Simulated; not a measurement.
## Geometry relaxation, with input and output: Ga$_{2}$O$_{3}$ (part 2 of 2)

Ga$_{2}$O$_{3}$ (R-3c, 10 atoms in the cell); DFT r2SCAN, scalar-relativistic, plane waves, PAW, no spin polarisation; cutoff 500 eV, 6×6×6 k-mesh, Gaussian smearing of 0.02 eV. The structure derives from an entry of the Crystallography Open Database.

Geometry of the input (Å; fractional positions):
```
2.4912  1.4383  4.4777
-2.4912  1.4383  4.4777
0.0000  -2.8766  4.4777
Ga 0.3554  0.3554  0.3554
Ga 0.1446  0.1446  0.1446
Ga 0.6446  0.6446  0.6446
Ga 0.8554  0.8554  0.8554
O  0.5549  0.9451  0.2500
O  0.2500  0.5549  0.9451
O  0.9451  0.2500  0.5549
O  0.4451  0.0549  0.7500
O  0.7500  0.4451  0.0549
O  0.0549  0.7500  0.4451
```

```
basis re-selected at this cell: Δ(F+E_penalty+E_count) = -1.224e-4 eV, ΔP = -0.001 GPa vs the last step (what re-selecting the basis moved, of the pressure what is left beyond the Pulay correction that the steps carried, after the strain that the cell walked since its last selection, with what the two solves' SCF thresholds leave and, on support functions, any second-order correction that the steps lacked; it is no measure of the basis error at this ecutwfc). This SCF's stress stands 1.29e-2 GPa from its target on what of the cell is left free (relax.cell.stress_tol is 5.00e-2 GPa) and its largest allowed force component is 6.36e-4 eV/Å (relax.f_tol is 5.00e-3 eV/Å): within both
SCF converged after 4 iterations
Free energy (F): -18577.664483 eV
Harris-Foulkes:  -18577.664483 eV  (|F-HF|=2.18e-10)
Internal energy: -18577.664483 eV  (E = F + TS)
E sigma→0 (E₀):  -18577.664483 eV
Fermi energy:    10.577410 eV
--- Per-component energies (eV) ---
  E_band       = -47.899267
  E_kinetic    = 1528.372041
  E_local      = -8528.139044  (includes V_loc(G=0)·N_el)
  E_nonlocal   = 2032.926809
  E_hartree    = 3866.520626
  E_xc         = -684.720099
  E_vxc        = -863.673202  (∫ρ·V_xc dr)
  E_paw        = -9022.265439  (= ΣΔE_a)
  E_vpaw       = -2001.573004  (= ΣTr[D̂ρ^β])
  E_aug_tail   = 0.005837  (compensation charges beyond the density's cutoff)
  E_vtau       = 51.140278  (kinetic-family band-sum trace: ∫τ·v_τ [+ j·A + Jᵃ·Aᵃ] dr)
  E_ewald      = -7767.561291
  E_core_change = -2.803925  (= ΣΔE_core)
  E_smearing   = -0.000000  (= −TS)
  E_closure    = 0.000000  (closes the sum)
  Σ components = -18577.664483   (vs F -18577.664483, Δ=0.00e0)
--- Forces (eV/Å), atoms counted from 1 ---
  atom   1  Ga     0.00000000    -0.00000000    -0.00063586
  atom   2  Ga     0.00000000    -0.00000000     0.00063586
  atom   3  Ga    -0.00000000     0.00000000     0.00063586
  atom   4  Ga    -0.00000000     0.00000000    -0.00063586
  atom   5  O     -0.00023068     0.00000000     0.00000000
  atom   6  O      0.00011534    -0.00019977    -0.00000000
  atom   7  O      0.00011534     0.00019977     0.00000000
  atom   8  O      0.00023068    -0.00000000    -0.00000000
  atom   9  O     -0.00011534     0.00019977     0.00000000
  atom  10  O     -0.00011534    -0.00019977    -0.00000000
  max |Σ_I F_I| component: 1.27e-17 eV/Å
--- Stress (GPa, compression-positive) ---
       -0.008649       0.000000      -0.000000
        0.000000      -0.008649       0.000000
       -0.000000      -0.000000      -0.012888
  P = ⅓ Tr σ = -0.0101 GPa (-0.101 kbar)
--- Band table (eV; the first three rows and the last of 32) ---
  k-point 0: bands = ["-11.1162", "-9.1496", "-9.1496", "-9.1435", "-9.1131", "-9.1131", "-4.2264", "-4.2264", "-4.1411", "-4.1411", "-4.0362", "-4.0095", "-3.9613", "-3.9613", "-3.9291", "-3.9291", "-3.8740", "-3.8740", "-3.8168", "-3.7982", "-3.7952", "-3.7952", "-3.5906", "-3.5906", "-3.0125", "-3.0125", "1.6012", "2.3089", "3.4939", "3.4939", "4.5181", "4.9106", "5.1571", "5.1571", "5.4582", "7.7972", "7.7972", "8.2443", "8.2443", "8.4858", "8.4895", "8.4895", "8.5465", "8.5465", "12.3528", "16.3334", "16.4803", "18.6020", "19.9241", "19.9241", "20.0925", "20.6246", "20.9296", "20.9296"]
  k-point 1: bands = ["-10.9927", "-9.2929", "-9.1641", "-9.1625", "-9.1178", "-9.1046", "-4.2098", "-4.2073", "-4.1313", "-4.1259", "-4.0386", "-4.0140", "-3.9563", "-3.9554", "-3.9401", "-3.9375", "-3.8853", "-3.8796", "-3.8134", "-3.8013", "-3.7936", "-3.7631", "-3.6184", "-3.5869", "-3.1232", "-3.0490", "1.7627", "2.2518", "3.1310", "4.0132", "4.1774", "4.9705", "5.4842", "5.7993", "6.0700", "7.0669", "7.6786", "7.7823", "8.0349", "8.2268", "8.2726", "8.3738", "8.6150", "8.7233", "13.1685", "16.2303", "16.8405", "18.2256", "19.0091", "19.6101", "20.6543", "20.6976", "21.4242", "21.5494"]
  k-point 2: bands = ["-10.6476", "-9.6599", "-9.1987", "-9.1943", "-9.1221", "-9.1142", "-4.1727", "-4.1580", "-4.1068", "-4.0976", "-4.0453", "-4.0231", "-3.9805", "-3.9747", "-3.9383", "-3.9361", "-3.8986", "-3.8850", "-3.8375", "-3.8041", "-3.7913", "-3.7040", "-3.6158", "-3.5647", "-3.3262", "-3.1760", "2.0649", "2.5660", "2.6207", "4.0762", "4.7588", "5.4728", "5.5915", "6.2632", "6.6356", "6.7806", "7.1272", "7.1453", "7.8128", "7.8460", "8.0655", "8.1544", "8.6010", "8.7397", "14.6811", "16.1058", "16.7884", "17.4124", "18.9365", "19.2091", "20.5477", "21.1499", "21.3686", "21.8400"]
  k-point 31: bands = ["-10.2461", "-10.2461", "-9.1339", "-9.1339", "-9.1339", "-9.1339", "-4.1405", "-4.1405", "-4.1405", "-4.1405", "-4.0984", "-4.0984", "-3.9751", "-3.9751", "-3.9751", "-3.9751", "-3.8119", "-3.8119", "-3.8119", "-3.8119", "-3.7413", "-3.7413", "-3.3948", "-3.3948", "-3.3948", "-3.3948", "2.6130", "2.6130", "4.4145", "4.4145", "4.8548", "4.8548", "4.8548", "4.8548", "6.2917", "6.2917", "7.3032", "7.3032", "7.3032", "7.3032", "8.5021", "8.5021", "8.5021", "8.5021", "15.4476", "15.4476", "17.5549", "17.5549", "19.1462", "19.1462", "21.3627", "21.3627", "21.3627", "21.3627"]
--- Relaxed structure (5 steps of the walk, 5 accepted, 1 SCFs on fresh bases) ---
  F+E_penalty+E_count = -18577.66448336 eV   max|allowed force component| = 6.359e-4 eV/Å   (the final SCF, on the basis selected at the relaxed cell)
  cell:  # Å, volume = 96.4128 Å³
    - [2.4923023543915126, 1.4389314352098779, 4.480666613697025]
    - [-2.4923023543915126, 1.4389314352098779, 4.480666613697025]
    - [3.399783473948048e-35, -2.8778628704197557, 4.480666613697025]
  atoms:
    - { symbol: Ga, position: [0.3554023484452897, 0.3554023484452897, 0.3554023484452897] }
    - { symbol: Ga, position: [0.1445976515547102, 0.1445976515547102, 0.1445976515547102] }
    - { symbol: Ga, position: [0.64459765155471, 0.64459765155471, 0.64459765155471] }
    - { symbol: Ga, position: [0.8554023484452898, 0.8554023484452898, 0.8554023484452898] }
    - { symbol: O, position: [0.5536262451351224, 0.9463737548648774, 0.25] }
    - { symbol: O, position: [0.2499999999999999, 0.5536262451351224, 0.9463737548648774] }
    - { symbol: O, position: [0.9463737548648774, 0.2499999999999999, 0.5536262451351225] }
    - { symbol: O, position: [0.4463737548648774, 0.0536262451351226, 0.7499999999999999] }
    - { symbol: O, position: [0.75, 0.4463737548648774, 0.05362624513512254] }
    - { symbol: O, position: [0.053626245135122486, 0.75, 0.4463737548648774] }
```

Trajectory as extended XYZ (Å, eV, eV/Å), 6 frames, from step=1 to step=6:
```
10
Lattice="2.4912 1.4383 4.4777 -2.4912 1.4383 4.4777 0.0000 -2.8766 4.4777" Properties=species:S:1:pos:R:3:forces:R:3 step=1 energy=-18577.66208 pressure_GPa=0.35
Ga    0.0000    0.0000    4.7741    0.0000   0.0000  -0.0260
Ga    0.0000    0.0000    1.9424    0.0000   0.0000   0.0260
Ga    0.0000    0.0000    8.6589    0.0000   0.0000   0.0260
Ga    0.0000    0.0000   11.4906    0.0000   0.0000  -0.0260
O    -0.9721    1.4383    7.8359   -0.1181   0.0000   0.0000
O    -0.7596   -1.5610    7.8359    0.0591  -0.1023   0.0000
O     1.7317    0.1227    7.8359    0.0591   0.1023   0.0000
O     0.9721   -1.4383    5.5971    0.1181   0.0000   0.0000
O     0.7596    1.5610    5.5971   -0.0591   0.1023   0.0000
O    -1.7317   -0.1227    5.5971   -0.0591  -0.1023   0.0000
10
Lattice="2.4904 1.4378 4.4843 -2.4904 1.4378 4.4843 0.0000 -2.8756 4.4843" Properties=species:S:1:pos:R:3:forces:R:3 step=2 energy=-18577.66383 pressure_GPa=0.20
Ga    0.0000    0.0000    4.7839    0.0000   0.0000  -0.0494
Ga    0.0000    0.0000    1.9426    0.0000   0.0000   0.0494
Ga    0.0000    0.0000    8.6691    0.0000   0.0000   0.0494
Ga    0.0000    0.0000   11.5103    0.0000   0.0000  -0.0494
O    -0.9771    1.4378    7.8476   -0.0258   0.0000   0.0000
O    -0.7566   -1.5651    7.8476    0.0129  -0.0224   0.0000
O     1.7338    0.1273    7.8476    0.0129   0.0224   0.0000
O     0.9771   -1.4378    5.6054    0.0258   0.0000   0.0000
O     0.7566    1.5651    5.6054   -0.0129   0.0224   0.0000
O    -1.7338   -0.1273    5.6054   -0.0129  -0.0224   0.0000
10
Lattice="2.4924 1.4390 4.4801 -2.4924 1.4390 4.4801 0.0000 -2.8779 4.4801" Properties=species:S:1:pos:R:3:forces:R:3 step=3 energy=-18577.66422 pressure_GPa=0.01
Ga    0.0000    0.0000    4.7790    0.0000   0.0000  -0.0296
Ga    0.0000    0.0000    1.9412    0.0000   0.0000   0.0296
Ga    0.0000    0.0000    8.6613    0.0000   0.0000   0.0296
Ga    0.0000    0.0000   11.4991    0.0000   0.0000  -0.0296
O    -0.9786    1.4390    7.8402   -0.0120   0.0000   0.0000
O    -0.7569   -1.5670    7.8402    0.0060  -0.0104   0.0000
O     1.7355    0.1280    7.8402    0.0060   0.0104   0.0000
O     0.9786   -1.4390    5.6001    0.0120   0.0000   0.0000
O     0.7569    1.5670    5.6001   -0.0060   0.0104   0.0000
O    -1.7355   -0.1280    5.6001   -0.0060  -0.0104   0.0000
10
Lattice="2.4926 1.4391 4.4796 -2.4926 1.4391 4.4796 0.0000 -2.8782 4.4796" Properties=species:S:1:pos:R:3:forces:R:3 step=4 energy=-18577.66433 pressure_GPa=-0.01
Ga    0.0000    0.0000    4.7773    0.0000   0.0000  -0.0124
Ga    0.0000    0.0000    1.9421    0.0000   0.0000   0.0124
Ga    0.0000    0.0000    8.6615    0.0000   0.0000   0.0124
Ga    0.0000    0.0000   11.4967    0.0000   0.0000  -0.0124
O    -0.9789    1.4391    7.8393   -0.0037   0.0000   0.0000
O    -0.7568   -1.5673    7.8393    0.0019  -0.0032   0.0000
O     1.7358    0.1282    7.8393    0.0019   0.0032   0.0000
O     0.9789   -1.4391    5.5995    0.0037   0.0000   0.0000
O     0.7568    1.5673    5.5995   -0.0019   0.0032   0.0000
O    -1.7358   -0.1282    5.5995   -0.0019  -0.0032   0.0000
10
Lattice="2.4923 1.4389 4.4807 -2.4923 1.4389 4.4807 0.0000 -2.8779 4.4807" Properties=species:S:1:pos:R:3:forces:R:3 step=5 energy=-18577.66436 pressure_GPa=-0.01
Ga    0.0000    0.0000    4.7773    0.0000   0.0000  -0.0006
Ga    0.0000    0.0000    1.9437    0.0000   0.0000   0.0006
Ga    0.0000    0.0000    8.6647    0.0000   0.0000   0.0006
Ga    0.0000    0.0000   11.4983    0.0000   0.0000  -0.0006
O    -0.9788    1.4389    7.8412   -0.0002   0.0000   0.0000
O    -0.7567   -1.5672    7.8412    0.0001  -0.0002   0.0000
O     1.7356    0.1282    7.8412    0.0001   0.0002   0.0000
O     0.9788   -1.4389    5.6008    0.0002   0.0000   0.0000
O     0.7567    1.5672    5.6008   -0.0001   0.0002   0.0000
O    -1.7356   -0.1282    5.6008   -0.0001  -0.0002   0.0000
10
Lattice="2.4923 1.4389 4.4807 -2.4923 1.4389 4.4807 0.0000 -2.8779 4.4807" Properties=species:S:1:pos:R:3:forces:R:3 step=6 energy=-18577.66448 pressure_GPa=-0.01
Ga    0.0000    0.0000    4.7773    0.0000   0.0000  -0.0006
Ga    0.0000    0.0000    1.9437    0.0000   0.0000   0.0006
Ga    0.0000    0.0000    8.6647    0.0000   0.0000   0.0006
Ga    0.0000    0.0000   11.4983    0.0000   0.0000  -0.0006
O    -0.9788    1.4389    7.8412   -0.0002   0.0000   0.0000
O    -0.7567   -1.5672    7.8412    0.0001  -0.0002   0.0000
O     1.7356    0.1282    7.8412    0.0001   0.0002   0.0000
O     0.9788   -1.4389    5.6008    0.0002   0.0000   0.0000
O     0.7567    1.5672    5.6008   -0.0001   0.0002   0.0000
O    -1.7356   -0.1282    5.6008   -0.0001  -0.0002   0.0000
```

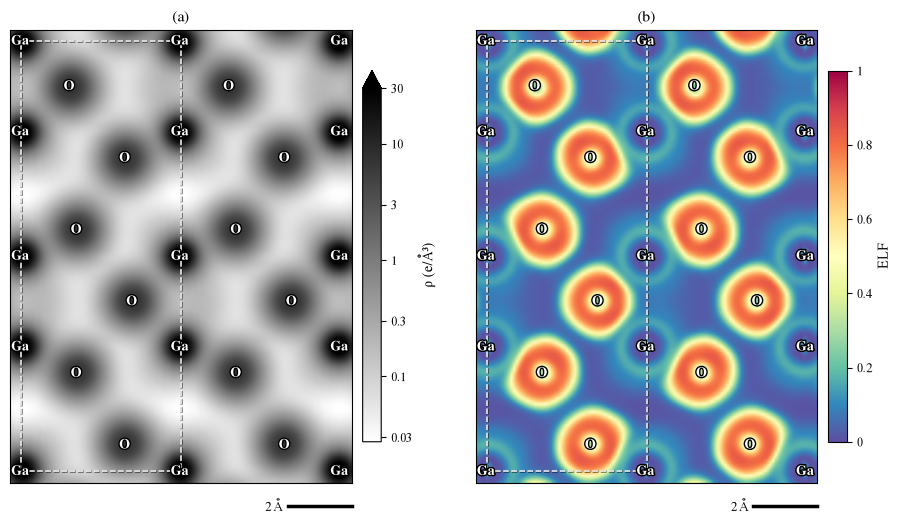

**Figure 1.** (a) valence charge density (pseudo); (b) electron localisation function on the (010) plane of the conventional cell. The section cuts through Ga and O sites. Ga–O (1.93 Å): ρ at the midpoint is about 0.69 e/Å³; the ELF is about 0.35 at the midpoint. Ga–O (2.07 Å): the density is about 0.5 e/Å³ at the midpoint; the ELF is about 0.30 at the midpoint. Away from the nuclei the density in this plane falls to 0.03 e/Å³ at its lowest. The plotted fields are those of the smooth pseudo-waves, so they aren't physical inside the PAW spheres.

Summary:

- outcome: converged
- space group (tolerance 0.01 Å): R-3c (167)
- electrons treated: 88
- free energy: −18577.6645 eV
- Fermi energy: 10.577 eV
- gap on the k-point mesh: 3.55 eV
- pressure: −0.01 GPa
- final volume: 96.41 Å³
- largest force (length of the vector) at the end: 0.001 eV/Å
- final cell: a = 5.325 Å, b = 5.325 Å, c = 5.325 Å, α = 55.81°, β = 55.81°, γ = 55.81°
- wall time: 24 s (CPU time 46 s)
- peak memory: 0.83 GiB
